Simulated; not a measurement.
## Be2B: 5 runs along one coordinate

System: Be2B (Fm-3m, 3 atoms in the cell).
Method: Kohn-Sham DFT of a periodic cell, PBE, built-in PAW, no spin polarisation.

The 5 runs differ only in the geometry, by an even scaling of the cell at fixed fractional positions. The structure derives from an entry of the Crystallography Open Database.

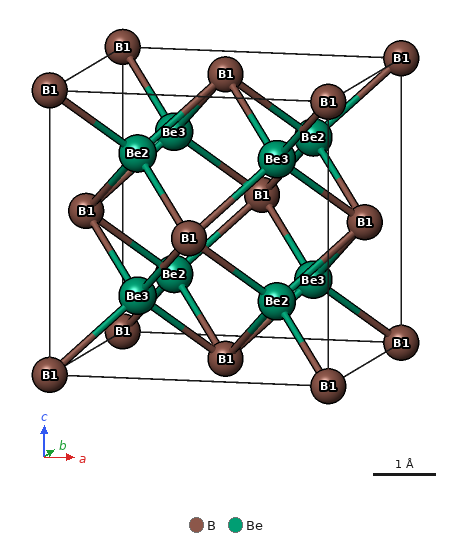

Figure 1. The structure of run 3 (ball-and-stick view of the cell 4 times as large as that of the calculation, set on its symmetry axes, seen slightly off an axis; atoms are numbered from 1 in the order of the input).

**Input of run 3**
```yaml
crystal:
  lattice:
    - [0.0, 2.335, 2.335]
    - [2.335, 0.0, 2.335]
    - [2.335, 2.335, 0.0]
  atoms:
    - { symbol: B, position: [0.0, 0.0, 0.0] }
    - { symbol: Be, position: [0.75, 0.75, 0.75] }
    - { symbol: Be, position: [0.25, 0.25, 0.25] }
hamiltonian:
  xc: pbe
  pseudopotentials: { kind: paw }
kpoints:
  mp_grid: { grid: [10, 10, 10] }
scf:
  occupations: { method: fermi_dirac, width: 0.05 }
output:
  forces: true
  stress: true
  eigenvalues: true
  write_density: true
  write_potential: true
  elf: true
  volumetric_format: npy
```

Command:
```bash
dft run input.yaml --threads 2 --pin off --max-ram 5120MiB --backend cpu --events-out ev --progress --plain --runs-dir out
```

Run 2 differs from it as follows:
```diff
-    - [0.0, 2.335, 2.335]
-    - [2.335, 0.0, 2.335]
-    - [2.335, 2.335, 0.0]
+    - [0.0, 2.3193283869, 2.3193283869]
+    - [2.3193283869, 0.0, 2.3193283869]
+    - [2.3193283869, 2.3193283869, 0.0]
```

**Results, with one run withheld**

```tsv
run	volume per atom (Å³)	free energy per atom, from the lowest run given (meV)	pressure (GPa)
1	7.978	0.00	−0.56
2	8.318	?	?
3	8.487	15.09	−8.56
4	8.657	25.35	−10.77
5	8.827	37.85	−12.78
```

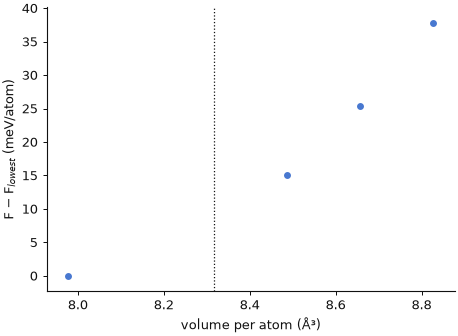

Figure 2. Free energy per atom of the runs given; the dotted line marks run 2.

Estimate the energy of run 2 from the others.

A quadratic polynomial in V^(−2/3) (the Birch–Murnaghan form), fitted to the 4 runs given, misses them by at most 0.01 meV per atom. With x = V^(−2/3) − 0.24053 Å⁻², it reads F = 14.553 − 2787.5 x + 1.3313e+05 x² (meV per atom). At run 2 it gives 7.28 meV per atom, and the run itself gives 7.28. The slope of the fit gives a pressure −dF/dV of −6.17 GPa there, and the run prints −6.14 GPa. The fit has no minimum inside this range.

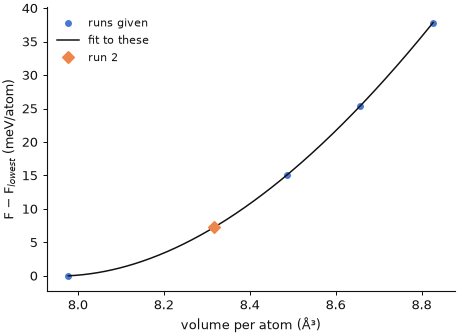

Figure 3. The fit and the withheld run.

**Output, shortened to warnings, some set-up lines, iterations and results (run 2)**
```
Basis set: ecut = 420 eV, 531 PW (Γ), exchange–correlation on 48×48×48 points (8 copies of the dense FFT grid, shifted against one another)
Symmetry: 48 space group operations
k-points: 47 of 1000
Initial density: superposition of atomic densities (neutral atoms: chi_scale 0, normalization atom), corrected by the library's trained network
[...]
SCF iter   1: F=—  HF=-341.295778 eV  |F-HF|=—  |Δ(HF+E_count)|=         —  Δρ=1.77e-3  dr2=1.00e-3  ethr=1.77e-3  ⟨swp⟩=5.3  Hψ=2899  notcnv=0
SCF iter   2: F=—  HF=-341.295548 eV  |F-HF|=—  |Δ(HF+E_count)|=   2.30e-4  Δρ=3.12e-4  dr2=1.19e-5  ethr=1.44e-5  ⟨swp⟩=1.5  Hψ=795  notcnv=0
SCF iter   3: F=—  HF=-341.295559 eV  |F-HF|=—  |Δ(HF+E_count)|=   1.15e-5  Δρ=1.32e-4  dr2=1.57e-6  ethr=1.70e-7  ⟨swp⟩=2.0  Hψ=497  notcnv=0
SCF iter   4: F=-341.295561 eV  HF=-341.295561 eV  |F-HF|=6.50e-9  |Δ(HF+E_count)|=   1.32e-6  Δρ=5.75e-6  dr2=4.45e-9  ethr=2.25e-8  ⟨swp⟩=2.6  Hψ=529  notcnv=0
SCF iter   5: F=-341.295561 eV  HF=-341.295561 eV  |F-HF|=4.89e-12  |Δ(HF+E_count)|=   7.70e-9  Δρ=5.28e-7  dr2=5.50e-11  ethr=6.36e-11  ⟨swp⟩=2.0  Hψ=519  notcnv=0
SCF iter   6: F=-341.295561 eV  HF=-341.295561 eV  |F-HF|=1.25e-12  |Δ(HF+E_count)|=  1.36e-11  Δρ=6.67e-8  dr2=4.75e-13  ethr=1.00e-12  ⟨swp⟩=3.9  Hψ=1500  notcnv=0
SCF 1 converged in 6 iterations: F = -341.295561 eV  dr2 = 4.75e-13
SCF converged after 6 iterations
Free energy (F): -341.295561 eV
Harris-Foulkes:  -341.295561 eV  (|F-HF|=1.25e-12)
Internal energy: -341.288441 eV  (E = F + TS)
E sigma→0 (E₀):  -341.292001 eV
Entropy (-TS):   -0.007120 eV (-2.373 meV/atom)
Fermi energy:    6.440910 eV
--- Per-component energies (eV) ---
  E_band       = 15.343141
  E_kinetic    = 87.528075
  E_local      = -24.684574  (includes V_loc(G=0)·N_el)
  E_nonlocal   = 20.794611
  E_hartree    = 7.789115
  E_xc         = -70.634232
  E_vxc        = -78.385562  (∫ρ·V_xc dr)
  E_paw        = -197.699471  (= ΣΔE_a)
  E_vpaw       = -5.487635  (= ΣTr[D̂ρ^β])
  E_aug_tail   = -0.000004  (compensation charges beyond the density's cutoff)
  E_ewald      = -164.381960
  E_smearing   = -0.007120  (= −TS)
  E_closure    = -0.000000  (closes the sum)
  Σ components = -341.295561   (vs F -341.295561, Δ=0.00e0)
--- Forces (eV/Å), atoms counted from 1 ---
  atom   1  B     -0.00000000     0.00000000     0.00000000
  atom   2  Be     0.00000000    -0.00000000     0.00000000
  atom   3  Be    -0.00000000     0.00000000     0.00000000
  max |Σ_I F_I| component: 9.25e-18 eV/Å
--- Stress (GPa, compression-positive) ---
       -6.140981       0.000000      -0.000000
       -0.000000      -6.140981      -0.000000
        0.000000       0.000000      -6.140981
  P = ⅓ Tr σ = -6.1410 GPa (-61.410 kbar)
```

Run times: 5 timed runs behind this (PBE single point; inputs of 3 atoms) needed 0.43 to 0.45 s of wall time each (median 0.44 s), on 2 threads of AMD EPYC 9R45 (Zen 5). The hosts were shared, so the times are rough. The program was a development build.
